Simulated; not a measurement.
Take the following structure.

```cif
data_structure
_symmetry_space_group_name_H-M 'R -3 m :H'
_symmetry_Int_Tables_number 166
_cell_length_a 4.0566
_cell_length_b 4.0566
_cell_length_c 22.7524
_cell_angle_alpha 90.000
_cell_angle_beta 90.000
_cell_angle_gamma 120.000
_cell_volume 324.25
loop_
_atom_site_label
_atom_site_type_symbol
_atom_site_symmetry_multiplicity
_atom_site_Wyckoff_symbol
_atom_site_fract_x
_atom_site_fract_y
_atom_site_fract_z
_atom_site_occupancy
Rb1 Rb 3 a 0.00000 0.00000 0.00000 1
Sc1 Sc 3 b 0.33333 0.66667 0.16667 1
S1 S 6 c 0.00000 0.00000 0.22560 1
```

Characterise the structure given above.

Answer. The solid is RbScS2. The symmetry is that of R-3m (No. 166), on a rhombohedral (trigonal R) lattice. Content of the cell: 3 Rb, 3 Sc, 6 S (Z = 3). The polyhedra are ScS6 octahedra; they share edges. Rb is linked to six S at 3.39 Å. Around each Sc lie six S in a distorted octahedral arrangement at 2.70 Å. Each S atom is coordinated by three Rb and three Sc in a distorted octahedral arrangement (3.39 Å to Rb, 2.70 Å to Sc). With all bonds counted the structure is a three-dimensional framework. Leaving out the bonds to Rb, what remains is ScS2 layers parallel to (001).

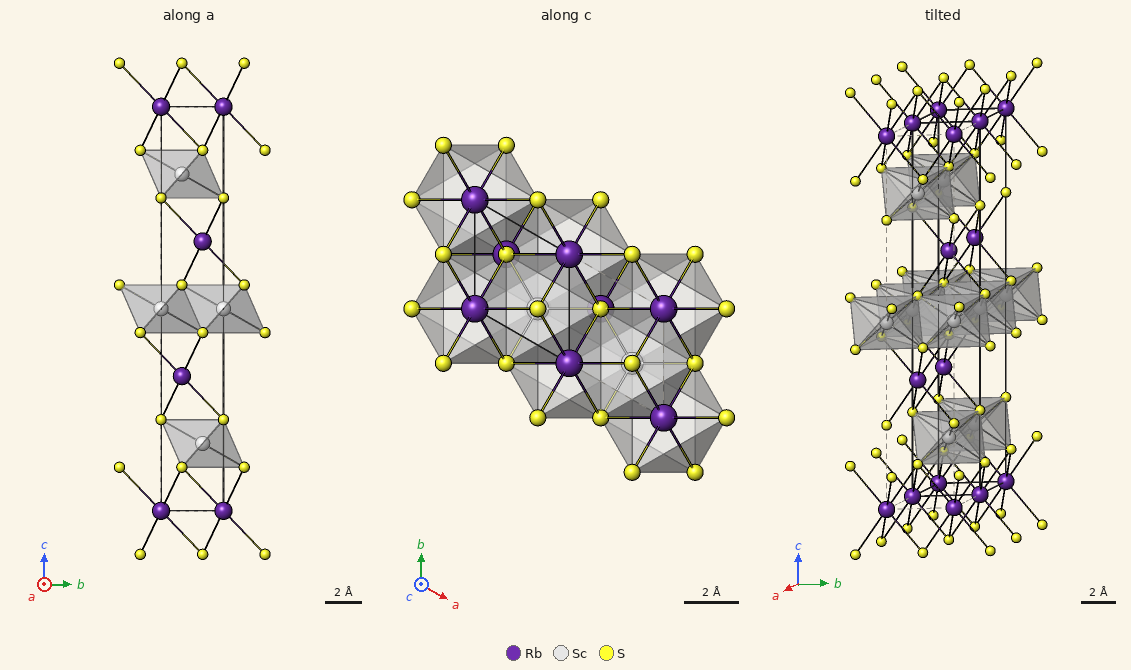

Drawn in the polyhedral manner and seen along the a axis, along the c axis and slightly off an axis. A block of 2×1×1 cells is shown, with one conventional unit cell in solid outline. Some atoms of the next cells are drawn as well. Colours: rubidium purple, scandium white, sulfur yellow.

It derives from a structure based on an entry of the Crystallography Open Database. The cell was then strained or its atoms displaced on purpose. A calculation with the program used it as input.

At this level of theory the cell isn't at rest (stretched, at -4 GPa), so its distances can differ from those at equilibrium, the more so the softer the solid.

Cost: the r2SCAN single point behind this (4 atoms in its input) needed 5.5 s of wall time on 4 threads of Arm Neoverse V2, with a peak memory of 0.7 GiB. Launch command: `dft run input.yaml --threads 4 --pin off --max-ram 4608MiB --backend cpu --events-out ev --progress --plain --runs-dir out`. The host was shared, and the program was a development build.
